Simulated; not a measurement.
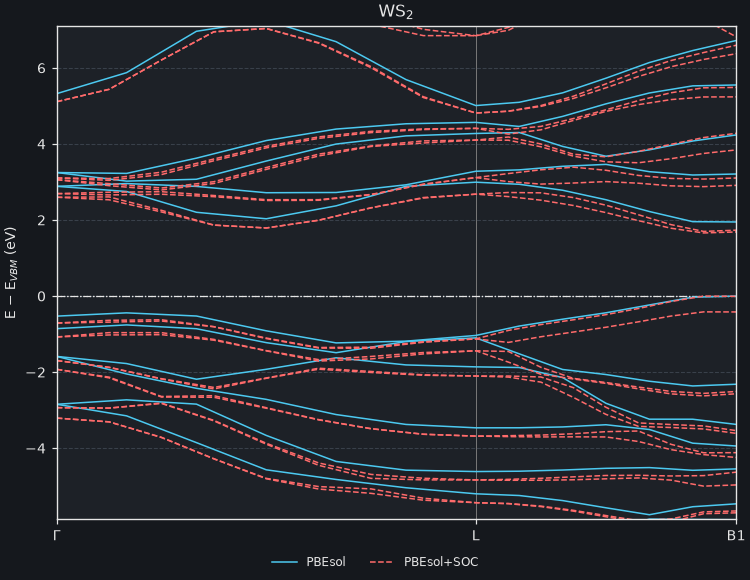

Band structures of WS₂, space group R3m (No. 160), 3 atoms in the primitive cell (a = 3.158 Å, c = 18.490 Å (hexagonal axes)), by two methods on the same cell. Each is counted from its own valence-band top.

> How do the methods compare?

PBEsol gives a gap of 1.95 eV along the path and PBEsol+SOC gives a gap of 1.66 eV along the path.

Settings. PBEsol: all-electron LAPW, no spin polarisation, no spin-orbit coupling, 10×10×10 k mesh, Fermi-Dirac smearing of 0.05 eV. PBEsol+SOC: all-electron LAPW, relativistic spinors, spin-orbit coupling, no magnetisation, 8×8×8 k mesh, Fermi-Dirac smearing of 0.05 eV.

Points of the k mesh that the path doesn't sample narrow the gap to 1.02 eV (PBEsol) and 1.00 eV (PBEsol+SOC). In reduced coordinates of the cell that was run, L is (0.5, 0, 0) and B1 is (0.5, 0.181, −0.181). Bands are joined in order of energy. LDA, GGA and most meta-GGA functionals understate gaps.

Wall-clock times with 3 atoms in the input: PBEsol band structure, 54 s; PBEsol band structure with spin-orbit coupling, 3.4 min. They ran on 2 threads of Arm Neoverse V2. Each time covers all that its run computed. The hosts were shared, and the program was a development build.
